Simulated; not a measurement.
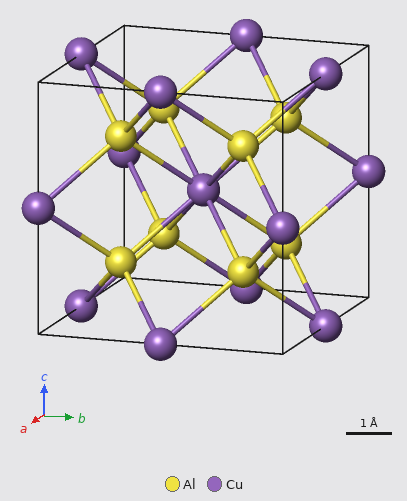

Lattice vibrations of crystalline Al₂Cu, at the zone centre. The picture is a ball-and-stick view of the conventional cell (4 times the calculation's cell), seen slightly off an axis. Lengths and directions refer to the drawn axes.

Level of theory: DFT PBE, scalar-relativistic, plane waves, PAW.

Input file:
```yaml
crystal:
  lattice:
    - [-2.0452782062, 2.0452782062, 2.8924627113]
    - [2.0452782062, -2.0452782062, 2.8924627113]
    - [2.0452782062, 2.0452782062, -2.8924627113]
  atoms:
    - { symbol: Al, position: [0.75, 0.25, 0.5] }
    - { symbol: Al, position: [0.25, 0.75, 0.5] }
    - { symbol: Cu, position: [0.5, 0.5, 0.0] }
basis:
  ecutwfc: 420
kpoints:
  mp_grid: { grid: [14, 14, 14] }
hamiltonian:
  xc: pbe
scf:
  occupations: { method: fermi_dirac, width: 0.15 }
output:
  eigenvalues: true
phonons:
  method: dfpt
  eigenvectors: true
```

Command:
```bash
dft run input.yaml --threads 1 --pin off --max-ram 3072MiB --backend cpu --events-out ev --progress --plain --runs-dir out
```

The frequencies depend somewhat on the k-mesh and the smearing.

Give the spectrum at this point.

Answer. The calculation's cell holds 3 atoms, so there are 6 optical modes, in 2 levels. The optical modes span T₁u + T₂g. No level is unstable.

```json
{"level": "1", "symmetry": "T₁u", "frequency (cm⁻¹)": "255", "activity": "infrared-active"}
{"level": "2", "symmetry": "T₂g", "frequency (cm⁻¹)": "273", "activity": "Raman-active"}
```

In this calculation the crystal has no gap, so free carriers would screen its infrared response.

The displacement patterns (one member of each degenerate set):

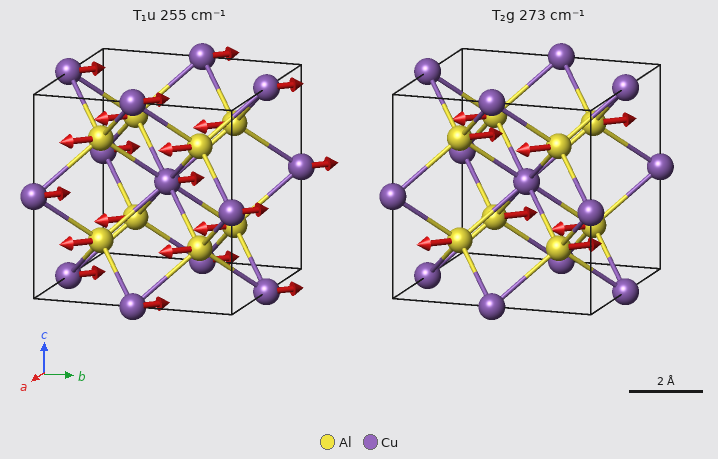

Time and hardware: the PBE phonon run behind this took 40 s on one thread of AMD EPYC 7R43 (Zen 3), with a peak memory of 0.9 GiB. The host was shared, and the program was a development build.
